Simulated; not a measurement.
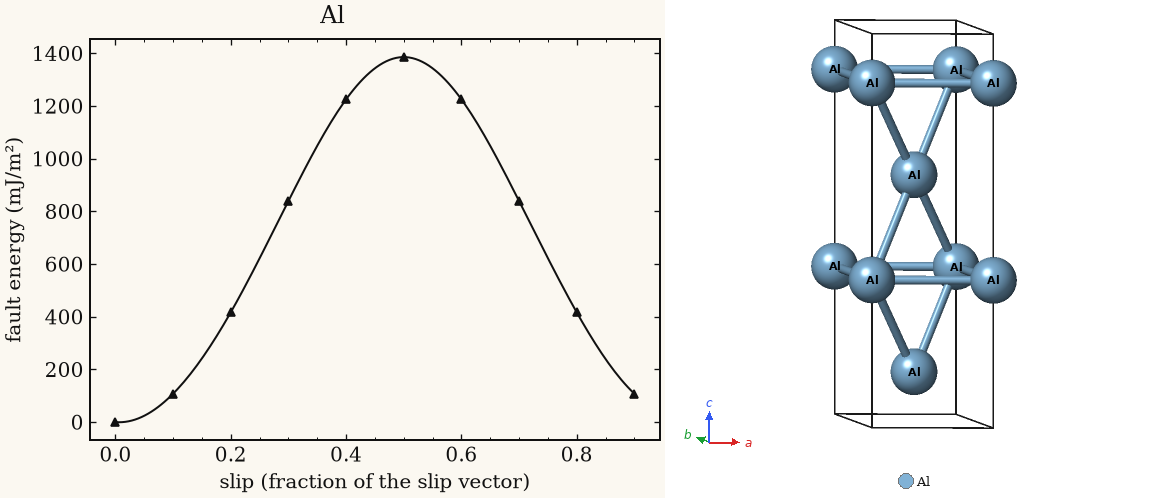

The figure shows the fault energy against slip for Al, space group Im-3m (No. 229). The cell is drawn beside the plot.

Structure:
```yaml
crystal:
  lattice:
    - [-1.60644, 1.60644, -1.60644]
    - [-1.60644, -1.60644, 1.60644]
    - [0.00000, 6.42576, 6.42576]
  atoms:
    - { symbol: Al, position: [0.00000, 0.00000, 0.87500] }
    - { symbol: Al, position: [0.50000, 0.50000, 0.12500] }
    - { symbol: Al, position: [0.00000, 0.00000, 0.37500] }
    - { symbol: Al, position: [0.50000, 0.50000, 0.62500] }
```

Method: rigid slide of a crystal across a plane by tilting cell vector c, one fault a cell, unrelaxed, by plane-wave density functional theory with PAW datasets, free energies less that of the undisturbed cell; scalar-relativistic. Level: PBEsol, no spin polarisation.

```json
{"setting": "wave cutoff", "value": "420 eV"}
{"setting": "k mesh", "value": "22×22×7"}
{"setting": "occupations", "value": "Gaussian"}
{"setting": "smearing width", "value": "0.15 eV"}
{"setting": "k shift", "value": "(0, 0, 0) (mesh steps)"}
{"setting": "start", "value": "relaxed"}
{"setting": "height of the cut", "value": "0 (fraction of cell vector c)"}
{"setting": "slip vector", "value": "(1, 1) (multiples of cell vectors a and b)"}
```

The points at slip 0.6, 0.7, 0.8 and 0.9 follow from computed ones by symmetry.

How high is the barrier to slip, and is there a metastable fault?

The highest fault energy among the points, a lower bound to the barrier to rigid slip along this vector, is 1390 mJ/m² at slip 0.5; no local minimum, hence no metastable fault, shows among the points.

What does the calculation give for the spacing at cut?

2.27 Å.

Timing: 6 of the runs behind this (PBEsol single point; inputs of 4 atoms) took 4.6 to 9.8 s of wall time each (median 7.8 s), on 2 threads of AMD EPYC 9R45 (Zen 5). Launch command: `dft run input.yaml --threads 2 --pin off --max-ram 5120MiB --backend cpu --events-out ev --progress --plain --runs-dir out`. The hosts were shared, so the times are rough. The program was a development build.
